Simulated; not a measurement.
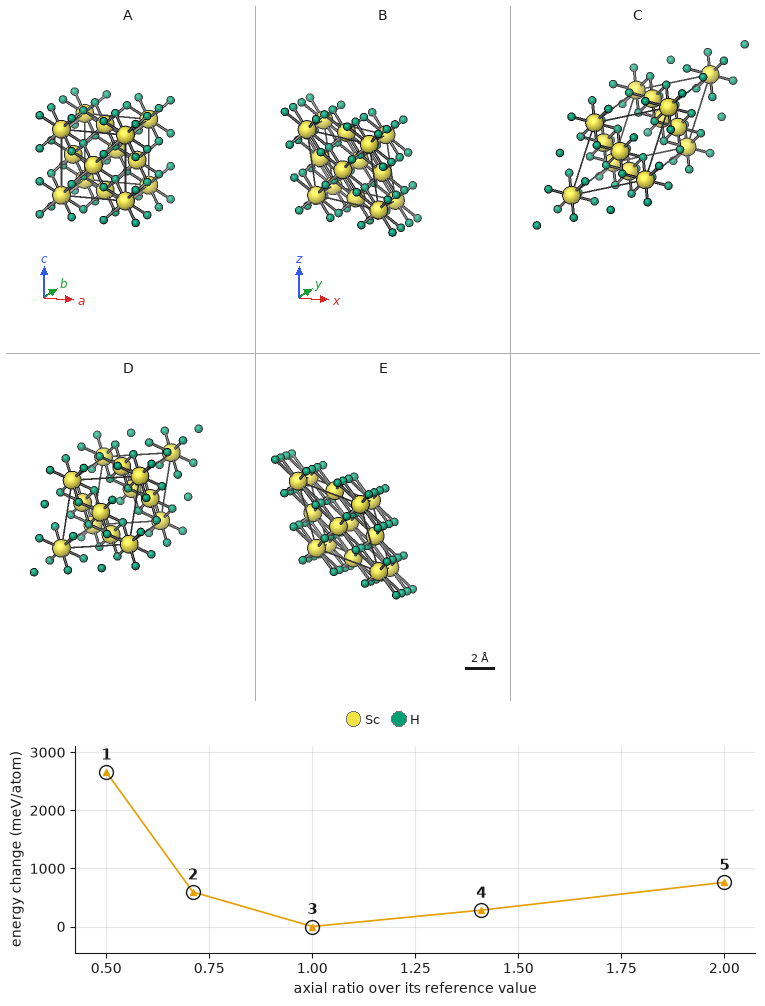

Solid ScH$_{2}$ (Fm-3m): the ratio of the cell's length along [111] to its lengths across, counted as 1 for the reference, is changed at fixed volume (a trigonal path), with the atoms kept at their fractional coordinates. x, y and z are the Cartesian axes of the input. The frames are shuffled; the numbered points of the plot belong to them. A ball-and-stick model of the conventional cell (4 times the calculation's cell), seen slightly off an axis. Lengths and directions refer to the drawn axes.

Level of theory: DFT LDA, scalar-relativistic, plane waves, PAW. Set-up: plane-wave cutoff 420 eV; k-point mesh 20 × 20 × 20; occupations gaussian; smearing width 0.15 eV; no spin polarisation. Energies (free energies at the smearing named) are counted from the cell as listed in its source, which wasn't relaxed.

Question: Which frame belongs to which numbered point?

Answer: Point 1 is frame E (the relative ratio 0.50, 2661 meV/atom); 2 is frame B (the relative ratio 0.71, 596 meV/atom); 3 is frame A (the relative ratio 1.00, 0 meV/atom); 4 is frame D (the relative ratio 1.41, 282 meV/atom); 5 is frame C (the relative ratio 2.00, 761 meV/atom). Of the computed points the lowest is at the relative ratio 1.00, 0 meV/atom. The unrelaxed reference is under a pressure of −6.1 GPa. The distortion takes the space group from Fm-3m to R-3m. At the relative ratio 2.00 the cell of the drawing goes a 4.783 → 5.369 Å, b 4.783 → 5.369 Å, c 4.783 → 5.369 Å, α 90.0° → 60.0°, β 90.0° → 60.0°, γ 90.0° → 60.0°.

Cost: 5 of the runs behind this (LDA single point; inputs of 3 atoms) took 3.2 to 14 s of wall time each (median 11 s), on one thread (processor not recorded). The program was a development build.
